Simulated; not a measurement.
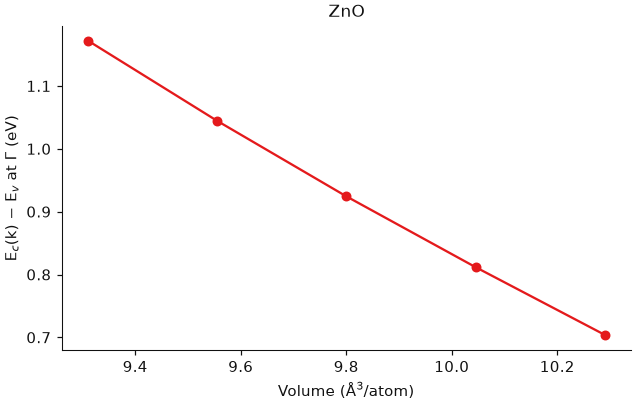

Lowest conduction level at Γ, counted from the valence-band top at L.

System: rocksalt ZnO, space group Fm-3m (No. 225), 2 atoms in the primitive cell. The cell is scaled uniformly. Method: PBE, all-electron LAPW, no spin polarisation, no spin-orbit coupling, 10×10×10 k mesh, Fermi-Dirac smearing of 0.03 eV.

How does this level move from 9.31 Å³/atom to 10.29 Å³/atom?

Γ falls by 0.47 eV.

What is the deformation potential dE/d ln V?

A straight line against ln V has a slope of −4.7 eV at Γ.

The values:
| volume | Γ (eV) | pressure (GPa) |
| --- | --- | --- |
| 9.31 Å³/atom | 1.17 | 17.1 |
| 9.56 Å³/atom | 1.04 | 11.2 |
| 9.80 Å³/atom | 0.92 | 6.1 |
| 10.05 Å³/atom | 0.81 | 1.6 |
| 10.29 Å³/atom | 0.70 | −2.3 |

LDA, GGA and most meta-GGA functionals understate gaps. The usual form of ZnO is wurtzite.

Cost: 5 timed runs behind this (inputs of 2 atoms) needed 2.4 to 3.5 s of wall time each (median 2.6 s), on one thread (processor not recorded). The program was a development build.
